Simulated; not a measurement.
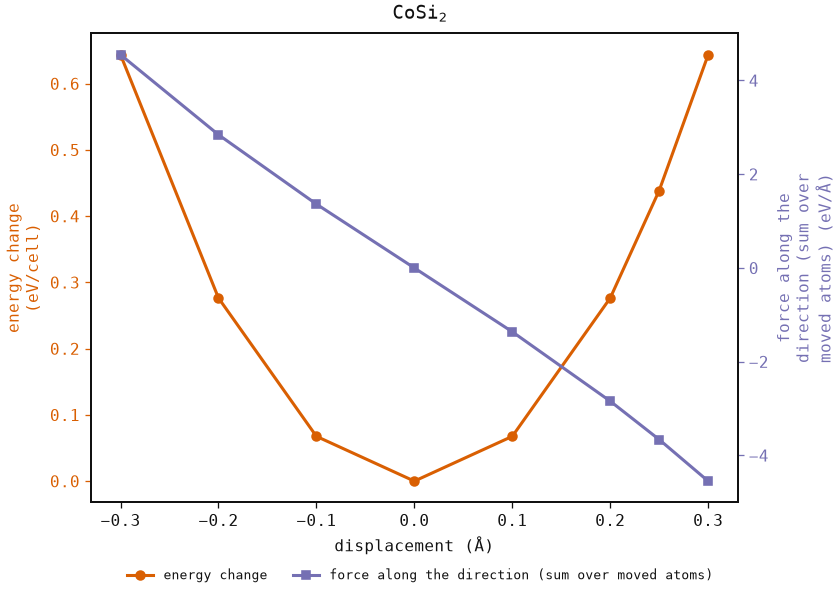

Caption: Energy change and force along the direction (sum over moved atoms) against displacement for CoSi₂, space group Fm-3m (No. 225).

The points at displacement −0.2, 0.1 and 0.3 follow from computed ones by symmetry.

The energy rises on both sides of the starting structure, which is therefore the lowest of these points. The energy change is 0.6436 eV/cell at displacement −0.30 Å and 0.6436 eV/cell at 0.30 Å; the lowest computed point is at displacement 0.00 Å (0.0000 eV/cell), and no other minimum shows. The force along the direction (sum over moved atoms) falls from 4.55 eV/Å at displacement −0.30 Å to −4.55 eV/Å at 0.30 Å, and changes sign near 0.00 Å. The harmonic force constant k (E = k x²/2 near the start) is 13.4 eV/Å².

Calculation: one atom of a crystal moved along a line, all else fixed, by plane-wave density functional theory with PAW datasets, free energies less that of the undisturbed cell; scalar-relativistic. Level: PBE, no spin polarisation.

- wave cutoff: 420 eV
- k mesh: 10×10×10
- occupations: Gaussian
- smearing width: 0.15 eV
- k shift: (0, 0, 0) (mesh steps)
- start: relaxed
- moved atom: 1
- direction: (−0.7071, 0.7071, 0) (Cartesian unit vector)

Starting cell:
```xyz
12
Lattice="5.3599 0.0000 0.0000 0.0000 -5.3599 0.0000 0.0000 0.0000 -5.3599" Properties=species:S:1:pos:R:3 pbc="T T T"
Co    2.6799   -2.6799   -5.3599
Co    0.0000    0.0000   -5.3599
Co    0.0000   -2.6799   -2.6799
Co    2.6799    0.0000   -2.6799
Si    1.3400   -1.3400   -1.3400
Si    4.0199   -4.0199   -1.3400
Si    4.0199   -1.3400   -4.0199
Si    1.3400   -4.0199   -4.0199
Si    4.0199   -4.0199   -4.0199
Si    1.3400   -1.3400   -4.0199
Si    1.3400   -4.0199   -1.3400
Si    4.0199   -1.3400   -1.3400
```

Caveats: no spin polarisation, a magnetic state may lie lower.

Run times: 5 of the runs behind this (PBE single point; inputs of 12 atoms) took 37 s to 2.3 min of wall time each (median 2.1 min), on one thread of AMD EPYC 7R43 (Zen 3). Launch command: `dft run input.yaml --threads 1 --pin off --max-ram 2560MiB --backend cpu --events-out ev --progress --plain --runs-dir out`. The hosts were shared, so the times are rough. The program was a development build.
